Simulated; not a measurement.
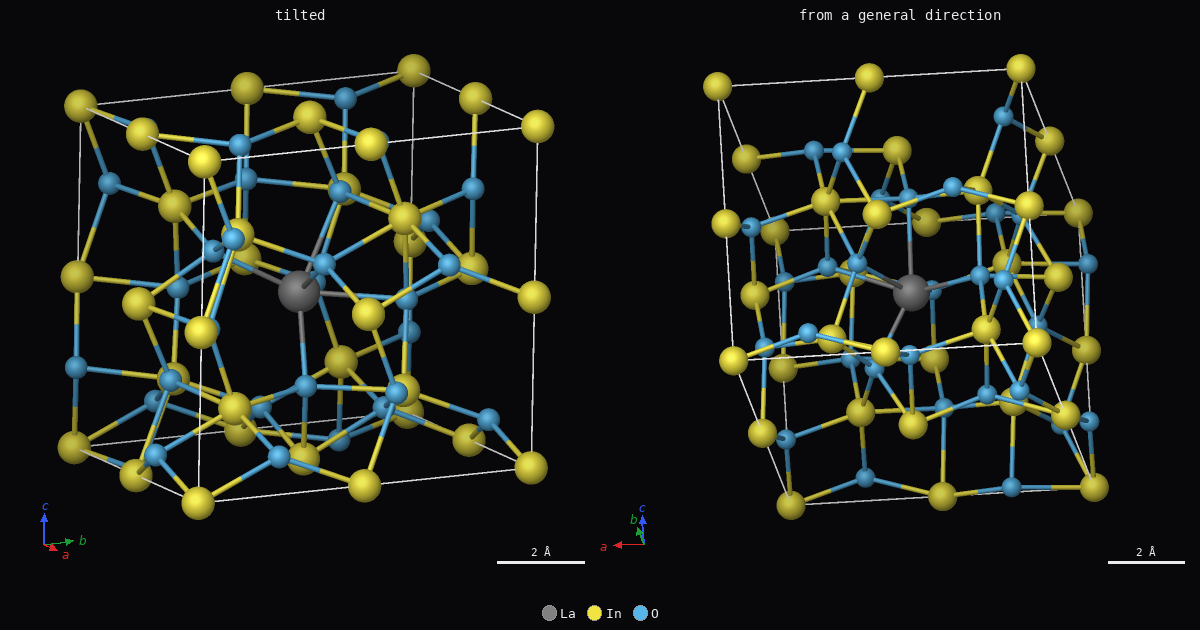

Shown here is a ball-and-stick view of the crystal, taken slightly off an axis and from a general direction. The parallelepiped is the supercell. The host is In2O3, in a cell of 40 sites, and the cell is neutral.

**How does this supercell depart from the perfect host?**

Lanthanum on an indium site (a substitutional impurity). It is bonded to six O at about 2.3 to 2.5 Å.

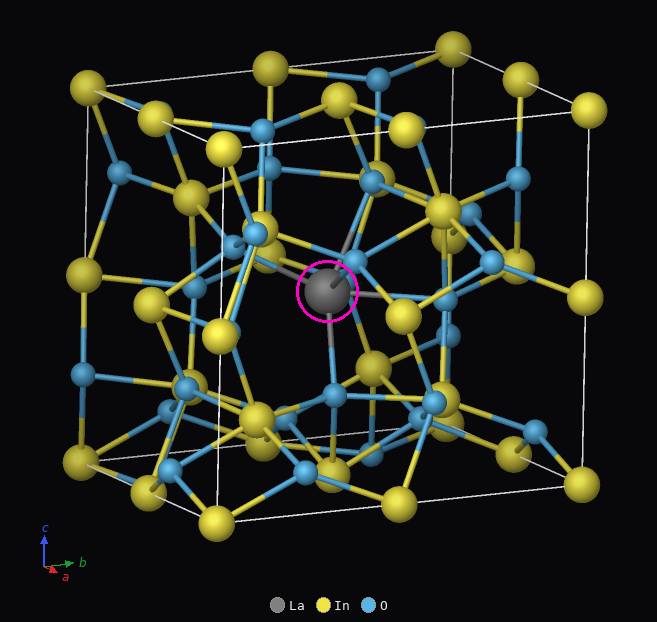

The same cell with a ring at the defect's site.

The atoms were relaxed in the host's cell with the program, DFT PBE, scalar-relativistic, plane waves, PAW.

Timing: the PBE relaxation behind this (40 atoms in its input) needed 55 s of wall time on 8 threads of Arm Neoverse V1, with a peak memory of 1.5 GiB. The machine was shared with other jobs. The program was a development build.
